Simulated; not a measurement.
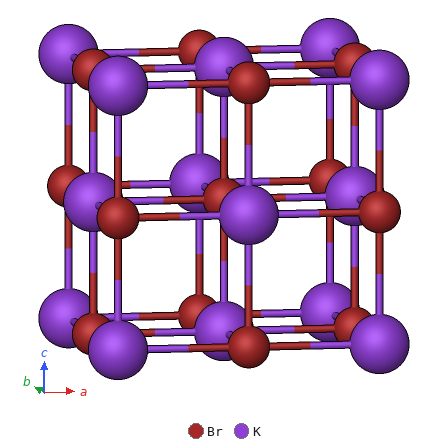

System: KBr, space group Fm-3m (No. 225). The picture shows the conventional cell.

Structure:
```
Br K
1.0
     0.00000    3.30000    3.30000
     3.30000    0.00000    3.30000
     3.30000    3.30000    0.00000
Br K
1 1
Direct
  0.50000 0.50000 0.50000
  0.00000 0.00000 0.00000
```

How it was computed, with an electronic-structure code: plane-wave DFT, no spin polarisation; energies at scaled volumes of the given cell, shape and fractions fixed, counted from the fit's minimum, third-order Birch-Murnaghan fit. Level: r2SCAN with D3(BJ).

k mesh 7×7×7; occupations Fermi–Dirac; smearing width 0.05 eV; potentials built-in PAW; wave cutoff 500 eV; density cutoff 2000 eV.

Predict the energy and pressure against volume. The volume takes the values 33.78, 34.50, 35.22, 35.94, 36.66, 37.37, 38.09 Å³/atom.

A third-order Birch–Murnaghan fit gives V0 = 35.08 Å³/atom, B0 = 17.3 GPa and B′ = 4.9. The energy is 2.80 meV/atom at volume 33.78 Å³/atom and 11.86 meV/atom at 38.09 Å³/atom; the lowest computed point is at volume 35.22 Å³/atom (0.03 meV/atom), and no other minimum shows. The pressure falls from 0.72 GPa at volume 33.78 Å³/atom to −1.16 GPa at 38.09 Å³/atom, and changes sign near 35.08 Å³/atom.

| volume (Å³/atom) | energy (meV/atom) | pressure (GPa) |
| --- | --- | --- |
| 33.78 | 2.80 | 0.72 |
| 34.50 | 0.54 | 0.30 |
| 35.22 | 0.03 | −0.07 |
| 35.94 | 1.07 | −0.39 |
| 36.66 | 3.50 | −0.68 |
| 37.37 | 7.14 | −0.94 |
| 38.09 | 11.86 | −1.16 |

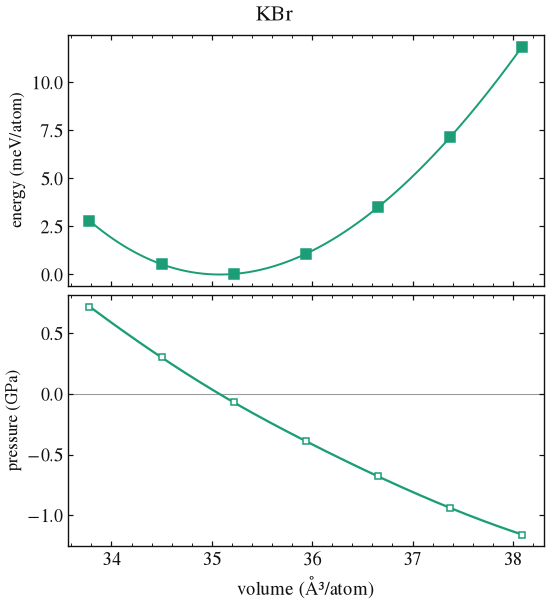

Time and hardware: the r2SCAN+D3(BJ) equation of state behind this (2 atoms in its input) took 14 s (wall time) on 2 threads of Arm Neoverse V1. The host was shared with other jobs. The program was a development build.
